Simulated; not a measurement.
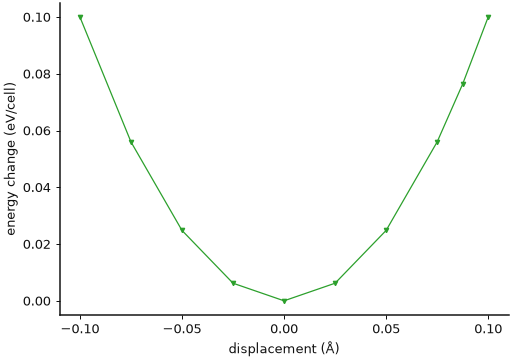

How it was computed, with an electronic-structure code: one atom of a crystal moved along a line, all else fixed, by plane-wave density functional theory with PAW datasets, free energies less that of the undisturbed cell; scalar-relativistic. Level: r2SCAN, no spin polarisation.

- wave cutoff: 500 eV
- k mesh: 6×6×8
- occupations: Gaussian
- smearing width: 0.05 eV
- k shift: (0, 0, 0) (mesh steps)
- start: relaxed
- moved atom: 1
- direction: (0, 0, −1) (Cartesian unit vector)

Starting cell:
```
CELL_PARAMETERS angstrom
4.76022 0.00000 0.00000
0.00000 4.76022 0.00000
0.00000 0.00000 3.20057
ATOMIC_POSITIONS crystal
Sn 0.00000 0.00000 0.00000
Sn 0.50000 0.50000 0.50000
O 0.30589 0.30589 0.00000
O 0.19411 0.80589 0.50000
O 0.69411 0.69411 0.00000
O 0.80589 0.19411 0.50000
```

**Figure.** Energy change against displacement for SnO₂, space group P4_2/mnm (No. 136).

The points at displacement −0.075, −0.025, 0.05 and 0.1 follow from computed ones by symmetry.

The energy rises on both sides of the starting structure, which is therefore a minimum along this path. The energy change is 0.1000 eV/cell at displacement −0.1000 Å and 0.1000 eV/cell at 0.1000 Å; the lowest computed point is at displacement 0.0000 Å (0.0000 eV/cell), and no other minimum shows. The harmonic force constant k (E = k x²/2 near the start) is 19.8 eV/Å².

Time and hardware: 6 of the runs behind this (r2SCAN single point; inputs of 6 atoms) needed 7.9 to 13 s of wall time each (median 12 s), on 1 to 2 threads of Arm Neoverse V2 or Intel Xeon 6975P-C (Granite Rapids). Launch command of the longest: `dft run input.yaml --threads 1 --pin off --max-ram 2560MiB --backend cpu --events-out ev --progress --plain --runs-dir out`. The hosts were shared, and the program was a development build.
